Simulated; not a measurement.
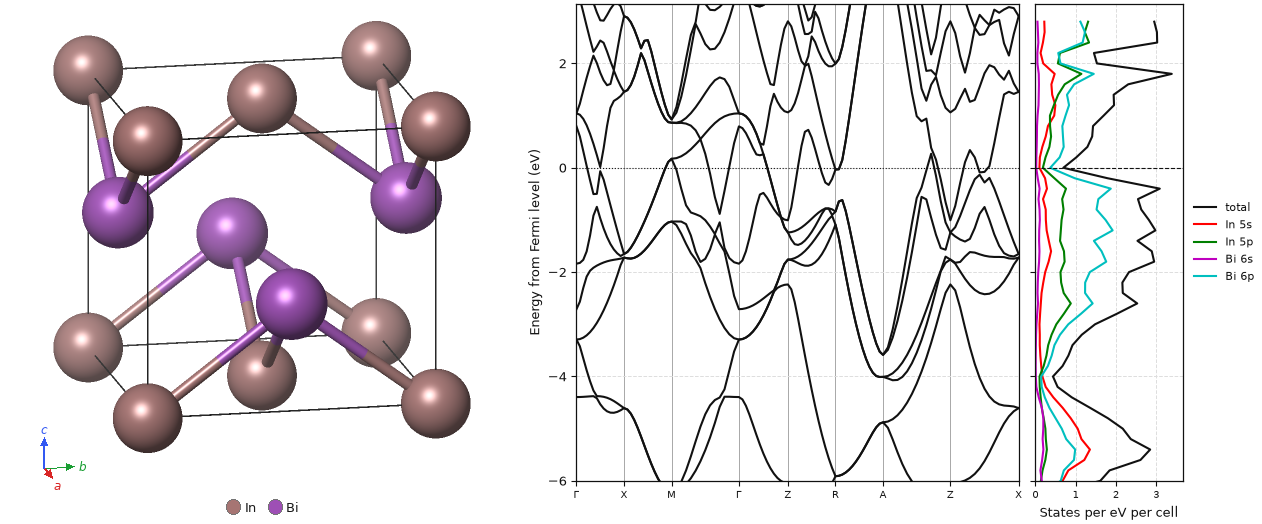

Band structure and density of states, beside the structure. Energies are counted from the Fermi level. The path runs straight from each named point to the next. The partial curves are projected on Löwdin-orthogonalised atomic shells.

System: InBi, space group P4/nmm (No. 129), 4 atoms in the cell; a = 4.97 Å, b = 4.97 Å, c = 4.83 Å, α = 90.00°, β = 90.00°, γ = 90.00°.

Level of theory: DFT, PBE, PAW with the program's default frozen-core files, scalar-relativistic, no spin polarisation, 8×8×9 k mesh, 420 eV cutoff.

Is there a gap at the Fermi level?

A metal: bands cross the Fermi level along this path.

Which levels at M lie nearest to the Fermi level?

At M the nearest levels lie 1.03 eV below and 0.17 eV above the Fermi level.

What is the density of states at the Fermi level?

The density of states at the Fermi level isn't well fixed here: it changes fast, and within 0.3 eV it runs from 0.69 to 2.4 per eV and cell.

Spin-orbit coupling is left out, which matters for Bi.

Cost: the run behind this (4 atoms in its input) took 60 s on one thread of Arm Neoverse V1. The command was `dft run input.yaml --threads 1 --pin off --max-ram 3072MiB --backend cpu --events-out ev --progress --plain --runs-dir out`. The host was shared with other jobs. The program was a development build.
